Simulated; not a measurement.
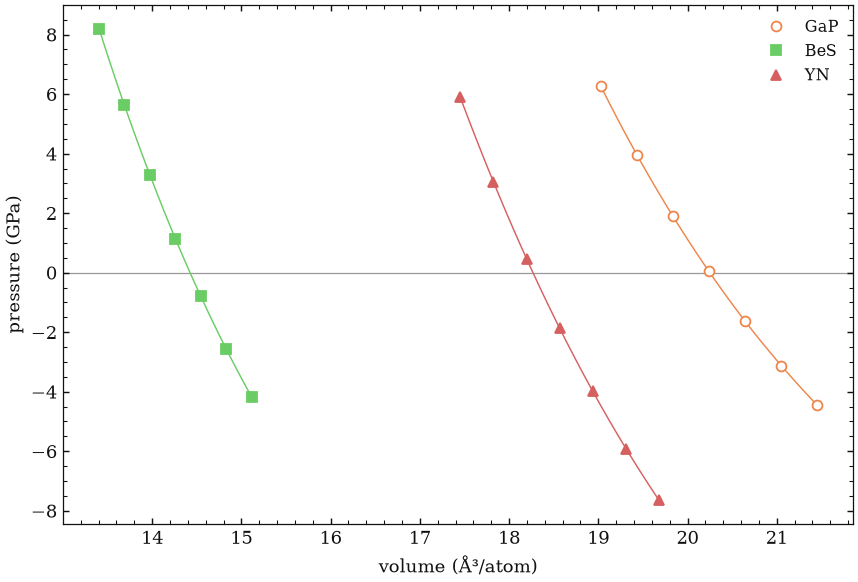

The plot gives the computed pressure against volume, with one curve for each compound, for BeS, GaP and YN (all in space group F-43m (No. 216)).

Calculation: plane-wave DFT, no spin polarisation; energies at scaled volumes of the given cell, shape and fractions fixed, counted from the fit's minimum, third-order Birch-Murnaghan fit. Level: r2SCAN.

- occupations: Fermi–Dirac
- smearing width: 0.05 eV
- potentials: built-in PAW
- wave cutoff: 500 eV
- density cutoff: 2000 eV

Settings that differ: GaP: k mesh 8×8×8; BeS: k mesh 9×9×9; YN: k mesh 9×9×9.

Give the values behind the plot as a table.

GaP:
```csv
volume (Å³/atom),pressure (GPa)
19.03,6.28
19.43,3.97
19.84,1.90
20.24,0.04
20.65,-1.63
21.05,-3.12
21.45,-4.46
```

BeS:
```csv
volume (Å³/atom),pressure (GPa)
13.40,8.20
13.69,5.62
13.98,3.28
14.26,1.14
14.55,-0.80
14.83,-2.57
15.12,-4.18
```

YN:
```csv
volume (Å³/atom),pressure (GPa)
17.45,5.89
17.82,3.05
18.20,0.47
18.57,-1.87
18.94,-3.99
19.31,-5.91
19.68,-7.65
```

Timing: 3 timed runs behind this (r2SCAN equation of state; inputs of 2 atoms) took 11 to 28 s of wall time each, on 1 to 2 threads of Arm Neoverse V1 or Intel Xeon at 2.3 GHz. The hosts were shared with other jobs. The program was a development build.
